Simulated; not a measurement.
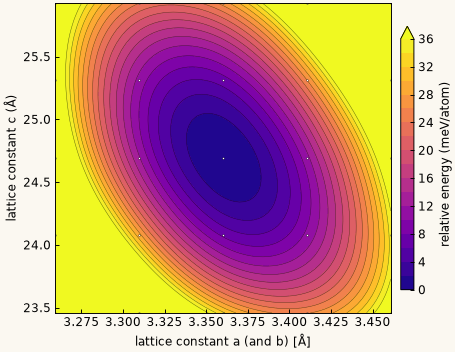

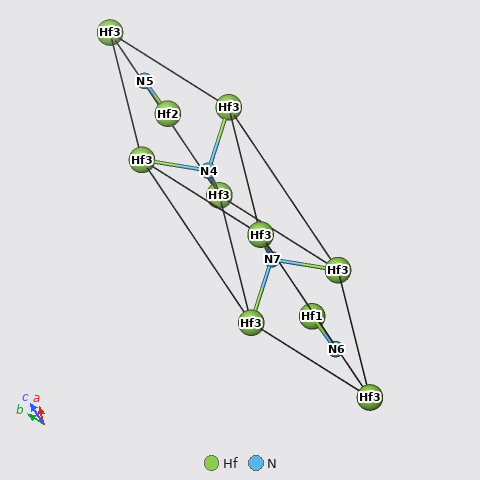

Energy landscape of Hf3N4 (R-3m, No. 166; 7 atoms in the cell). 
- The energy is mapped over the lattice constants a and c of the conventional cell.
- Coordinates scanned: (1) lattice constant a (and b); (2) lattice constant c.
- Nothing is relaxed (fractional coordinates fixed).
- The grid has 5 × 5 points.
- Energies are in meV/atom, from the lowest grid point.
- Theory: DFT LDA, scalar-relativistic, plane waves, PAW. Settings: cutoff 520 eV, k-mesh 9×9×9, gaussian smearing 0.05 eV, no spin polarisation.

Drawn: filled contours, dots at the grid points, one colour for all values above the top of the scale. Between grid points the surface is interpolated. The second picture is the structure at the lowest point

What does the map say about the system?

The lowest grid point is at lattice constant a (and b) = 3.360 Å, lattice constant c = 24.69 Å. No other kind of well shows on this grid. The highest grid point, lattice constant a (and b) = 3.259 Å, lattice constant c = 23.46 Å, lies 123 meV/atom above the lowest. Round the minimum the valley is somewhat tilted: raising lattice constant a (and b) shifts the best value of lattice constant c downwards (coupling k₁₂/√(k₁₁k₂₂) about 0.4). The gap on the k-mesh is 1.0 eV at the lowest point and runs from 0.9 to 1.2 eV over the map.

Grid values (meV/atom):

```tsv
lattice constant c ↓, lattice constant a (and b) →	3.259	3.310	3.360	3.410	3.461
25.93	47	24	27	52	98
25.31	42	11	7	26	65
24.69	51	12	0	11	43
24.08	77	29	8	11	35
23.46	123	64	32	26	41
```

Each point was launched as `dft run input.yaml --threads 2 --pin off --max-ram 4096MiB --backend cpu --events-out ev --progress --plain --runs-dir out`. Time for the 25 points that were run: 17 min on 2 threads of Arm Neoverse N1, on a shared host.

PAW datasets: the set soft_1.
